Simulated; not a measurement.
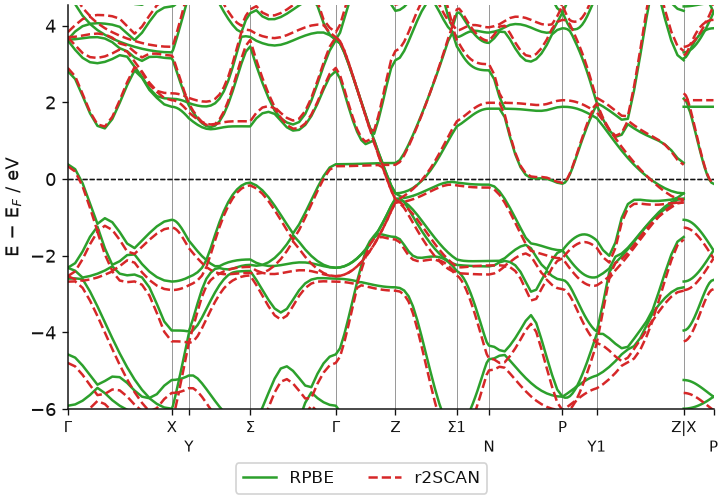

Band structures of MoGe₂, space group I4/mmm, 3 atoms in the primitive cell (a = 3.320 Å, c = 8.186 Å (tetragonal axes)), by two methods on the same cell. Each is counted from its own Fermi level.

Q: What changes from one method to the other?

A: Both give a metal. Levels within 1 eV of the Fermi level in either run differ by 0.08 eV on average and by 0.16 eV at most (between Z and Σ1). Filled levels 1 to 5 eV under it lie 0.20 eV deeper on average in r2SCAN than in RPBE.

Settings. RPBE: built-in PAW, no spin polarisation, no spin-orbit coupling, 11×11×11 k mesh, 420 eV cutoff, Fermi-Dirac smearing of 0.05 eV. r2SCAN: built-in PAW, no spin polarisation, no spin-orbit coupling, 6×6×6 k mesh, 500 eV cutoff, Fermi-Dirac smearing of 0.05 eV.

In reduced coordinates of the cell that was run, X is (−0.5, 0.5, 0), Y is (−0.5, 0.5, −0.082), Σ is (−0.291, 0.291, −0.291), Z is (0.5, 0.5, −0.5), Σ1 is (0.291, 0.709, −0.709), N is (0, 0.5, −0.5), P is (−0.25, 0.75, −0.25) and Y1 is (0.082, 0.918, −0.5). Bands are joined in order of energy. The cell is at 7 GPa in RPBE and 0 GPa in r2SCAN. The PAW data sets were made with another functional. The cell comes from a database of computed structures, and whether it is the stable form of this composition wasn't checked. RPBE: the k mesh is thin for a metal, so its Fermi level is uncertain. r2SCAN: the k mesh is coarse, so the values aren't converged.

Wall time of the runs with 3 atoms in the input: RPBE band structure, 5.7 s on 2 threads of Arm Neoverse V2; r2SCAN band structure, 6.2 s on 2 threads of Arm Neoverse V1. Launch command: `dft run input.yaml --threads 2 --pin off --max-ram 5632MiB --backend cpu --events-out ev --progress --plain --runs-dir out`. This isn't a like-for-like benchmark. The hosts were shared, and the program was a development build.
